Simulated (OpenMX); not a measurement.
**SiO2: 7 runs along one coordinate**

System: SiO2 (P3₂21, 9 atoms in the cell).
Method: Kohn-Sham DFT of a periodic cell, PBE, OpenMX 2013 PBE set, no spin polarisation (OpenMX 3.8.5).

The 7 runs differ only in the geometry, by an even scaling of the cell at fixed fractional positions. The structure derives from a Materials Project entry.

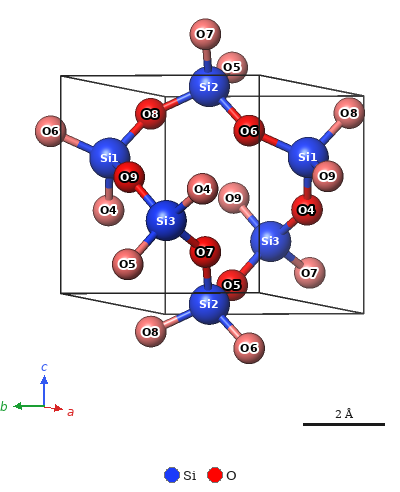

Figure 1. The structure of run 4 (ball-and-stick view of the cell of the calculation, seen at an oblique angle; neighbours outside the cell are drawn fainter; atoms are numbered from 1 in the order of the input). An atom can appear more than once, as a periodic image.

**Input of run 4**
```
System.CurrrentDirectory             ./
System.Name                          SiO2
DATA.PATH                            ./DFT_DATA13
level.of.stdout                      1
level.of.fileout                     0
Species.Number                       2
<Definition.of.Atomic.Species
  Si  Si7.0-s2p1d1           Si_PBE13
  O   O6.0-s2p2              O_PBE13
Definition.of.Atomic.Species>

Atoms.Number                         9
Atoms.SpeciesAndCoordinates.Unit     FRAC
<Atoms.SpeciesAndCoordinates
    1  Si    0.4687982300    0.0000000000    0.6666666667   2.000  2.000
    2  Si    0.5312017700    0.5312017700    0.0000000000   2.000  2.000
    3  Si    0.0000000000    0.4687982300    0.3333333333   2.000  2.000
    4  O     0.7314397900    0.1445383600    0.4521804000   3.000  3.000
    5  O     0.8554616400    0.5869014300    0.1188470667   3.000  3.000
    6  O     0.4130985700    0.2685602100    0.7855137333   3.000  3.000
    7  O     0.2685602100    0.4130985700    0.2144862667   3.000  3.000
    8  O     0.5869014300    0.8554616400    0.8811529333   3.000  3.000
    9  O     0.1445383600    0.7314397900    0.5478196000   3.000  3.000
Atoms.SpeciesAndCoordinates>

Atoms.UnitVectors.Unit               Ang
<Atoms.UnitVectors
     4.9165578074    0.0000000000    0.0000000000
    -2.4582789037    4.2578639604    0.0000000000
     0.0000000000    0.0000000000    5.4316252501
Atoms.UnitVectors>

scf.XcType                           GGA-PBE
scf.SpinPolarization                 off
scf.ElectronicTemperature            580.226
scf.energycutoff                     400.0
scf.maxIter                          100
scf.EigenvalueSolver                 band
scf.Kgrid                            7 7 5
scf.Mixing.Type                      rmm-diisk
scf.Init.Mixing.Weight               0.05
scf.Min.Mixing.Weight                0.001
scf.Max.Mixing.Weight                0.3
scf.Mixing.History                   25
scf.Mixing.StartPulay                8
scf.criterion                        1.0e-8
scf.stress.tensor                    on
MD.Type                              nomd
Band.dispersion                      on
Band.Nkpath                          9
<Band.kpath
   15   0.000000  0.000000  0.000000    0.500000  0.000000  0.000000  G M
    9   0.500000  0.000000  0.000000    0.333333  0.333333  0.000000  M K
   18   0.333333  0.333333  0.000000    0.000000  0.000000  0.000000  K G
   12   0.000000  0.000000  0.000000    0.000000  0.000000  0.500000  G A
   15   0.000000  0.000000  0.500000    0.500000  0.000000  0.500000  A L
    9   0.500000  0.000000  0.500000    0.333333  0.333333  0.500000  L H
   18   0.333333  0.333333  0.500000    0.000000  0.000000  0.500000  H A
   12   0.500000  0.000000  0.500000    0.500000  0.000000  0.000000  L M
   12   0.333333  0.333333  0.000000    0.333333  0.333333  0.500000  K H
Band.kpath>
```

Command:
```bash
openmx SiO2.dat -nt 1 > SiO2.std
```

Lattice vectors (Å) and fractional positions of run 4:
```
   4.916558    0.000000    0.000000
  -2.458279    4.257864    0.000000
   0.000000    0.000000    5.431625
Si  0.468798  0.000000  0.666667
Si  0.531202  0.531202  0.000000
Si -0.000000  0.468798  0.333333
O   0.731440  0.144538  0.452180
O   0.855462  0.586901  0.118847
O   0.413099  0.268560  0.785514
O   0.268560  0.413099  0.214486
O   0.586901  0.855462  0.881153
O   0.144538  0.731440  0.547820
```

Run 2 has the same physical settings and fractional positions; its lattice vectors (Å) are:
```
   4.850110    0.000000    0.000000
  -2.425055    4.200318    0.000000
   0.000000    0.000000    5.358216
```

**Results, with one run withheld**

| run | volume per atom (Å³) | free energy per atom, from the lowest run given (meV) | gap on the mesh (eV) |
| --- | --- | --- | --- |
| 1 | 11.876 | 108.90 | 6.83 |
| 2 | 12.129 | ? | ? |
| 3 | 12.381 | 44.28 | 6.43 |
| 4 | 12.634 | 23.64 | 6.22 |
| 5 | 12.887 | 9.78 | 6.02 |
| 6 | 13.139 | 2.10 | 5.81 |
| 7 | 13.392 | 0.00 | 5.61 |

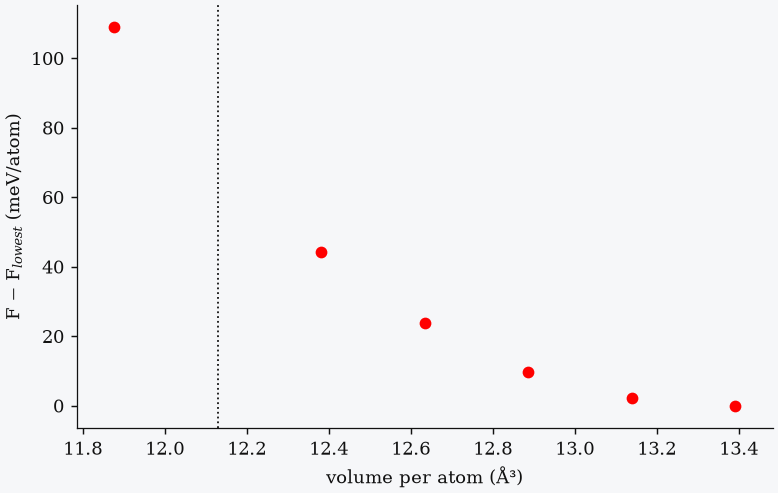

Figure 2. Free energy per atom of the runs given; the dotted line marks run 2.

What should run 2 give?

A cubic polynomial in V^(−2/3) (the Birch–Murnaghan form), fitted to the 6 runs given, misses them by at most 0.01 meV per atom. With x = V^(−2/3) − 0.18369 Å⁻², it reads F = 19.262 + 6288 x + 5.1443e+05 x² + 3.3365e+05 x³ (meV per atom). At run 2 it gives 72.37 meV per atom, and the run itself gives 72.45. The fit has its minimum at 13.367 Å³ per atom, where V d²F/dV² gives 171 GPa. Cell shape and fractional positions are held, so this is the stiffness under even scaling; the relaxed bulk modulus wasn't computed. The gap on the mesh goes, without turning, from 6.83 eV in run 1 to 5.61 eV in run 7; run 2 has 6.63 eV. These are gaps of this functional on this mesh, which can miss the band edges; they aren't the measured gap.

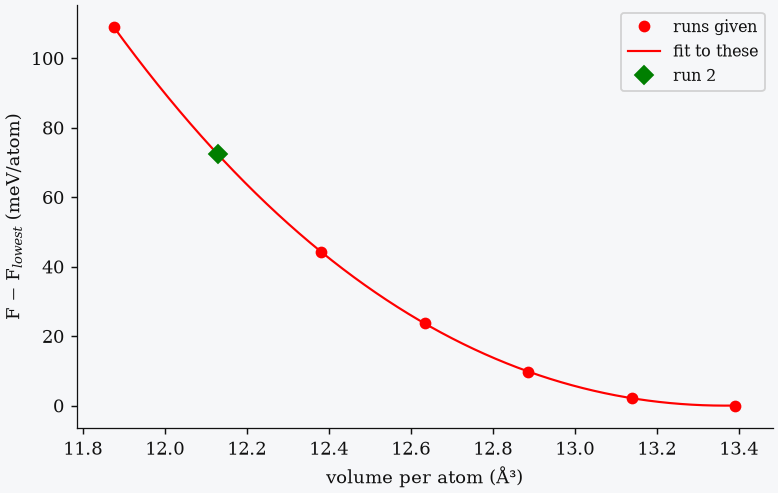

Figure 3. The fit and the withheld run.

**Some lines of the output (run 2)**
```
[...]
  Cell_Volume =    736.631812043891 (Bohr^3)
        Total energy (Hartree) at MD = 1
   kloop=0
   kloop=1
   kloop=122
```

Notes: With a small basis of atomic orbitals these values can differ much from converged plane-wave results.

Wall times with 9 atoms in the input: PBE single point (6 runs), 2.8 to 3.7 min each; PBE band structure, 3.9 min. They ran on one thread of Intel Xeon Platinum 8375C (Ice Lake). The times give a sense of scale, and aren't a controlled comparison. The hosts were shared, so the times are rough.
